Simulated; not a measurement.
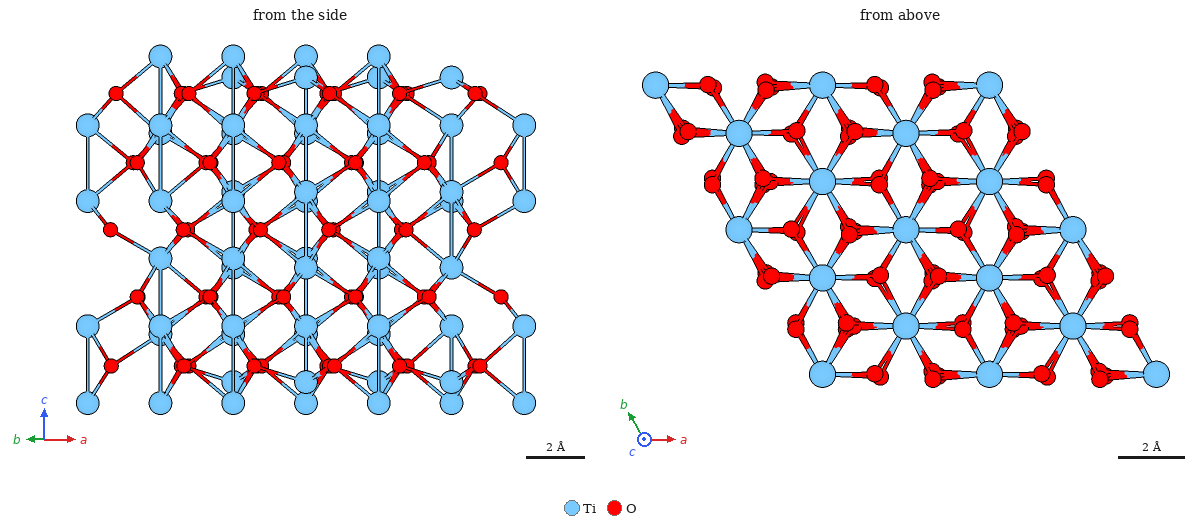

A ball-and-stick picture of a periodic slab, seen from the side and from above. The surface normal points up in side views; the vacuum is left out. 2×2 cells are drawn in the plane, with atoms at the edges repeated.

The cell holds 12 Ti, 15 O. The slab was cut from bulk Ti2O3 (R-3c).

What do the upper and lower surfaces expose?

Answer. The top face ends in Ti, the bottom face in Ti. The two faces are alike.

What is its extent along the surface normal?

Answer. About 12 Å from the lowest to the highest atom.

Give the Miller indices of the face.

Answer. (0 0 1).

The cell started as a structure based on an entry of the Crystallography Open Database, from which, or from its relaxed cell, a slab was cut. The atoms were relaxed in a fixed cell with the program, DFT PBE, scalar-relativistic, plane waves, PAW.

Run time: the PBE relaxation behind this (27 atoms in its input) needed 9.2 min of wall time on 4 threads of Intel Xeon at 2.5 GHz (Skylake/Cascade Lake), with a peak memory of 2.4 GiB. The host was shared with other jobs. The program was a development build.
